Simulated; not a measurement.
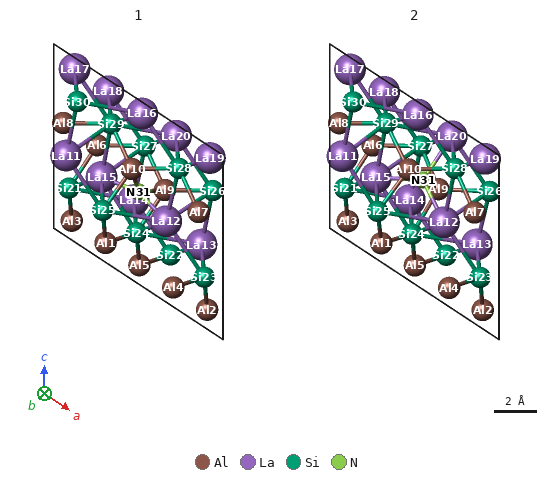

Two geometries of a defect cell of composition La10Al10Si10N, drawn at one scale. One is the start of a relaxation, the other its converged end. Style: ball-and-stick. Shown: the cell of the calculation (origin shifted), along the b axis.

These are results of DFT PBE, scalar-relativistic, plane waves, PAW, not measurements. (plane-wave cutoff 420 eV; k-point mesh 3 × 3 × 3; occupations gaussian; smearing width 0.05 eV; no spin polarisation; atoms relaxed in a fixed cell; force threshold 0.03 eV/Å; at most 40 steps)

**Which one is relaxed?**

Structure 2 is the relaxed one. Atoms near the defect were shaken at random by about 0.05 Å in each direction, so part of the fall in energy undoes that. The largest move is that of N31, 0.70 Å along [1 1 2]. By element the largest moves are N 0.70 Å, Al 0.29 Å, La 0.10 Å, Si 0.09 Å. The cell doesn't change. Among the contacts that change: La20–N31 3.222 → 2.496 Å, Al9–N31 2.371 → 1.938 Å, La15–N31 2.114 → 2.453 Å, Al10–N31 2.237 → 1.939 Å. New near contacts form, among them: La20–N31 (3.22 → 2.50 Å). Among the angles between lasting bonds that change: Al9–N31–Al10 141.9° → 177.9°, La12–N31–La15 157.9° → 124.6°, Si24–Al9–N31 69.7° → 95.3°. Over 5 accepted moves (6 points after the start) the energy falls by 1.811 eV per cell of the calculation. Largest force component: 2.8 eV/Å at the start, 0.019 eV/Å at the end. 1 step only repeated the SCF at the same geometry. The run took 110 s on 8 threads of Intel(R) Xeon(R) Platinum 8488C (Sapphire Rapids), with other jobs on the host, peak memory 3.9 GiB.

Limits of the set-up: the cell has an odd number of electrons but was run without spin polarisation.
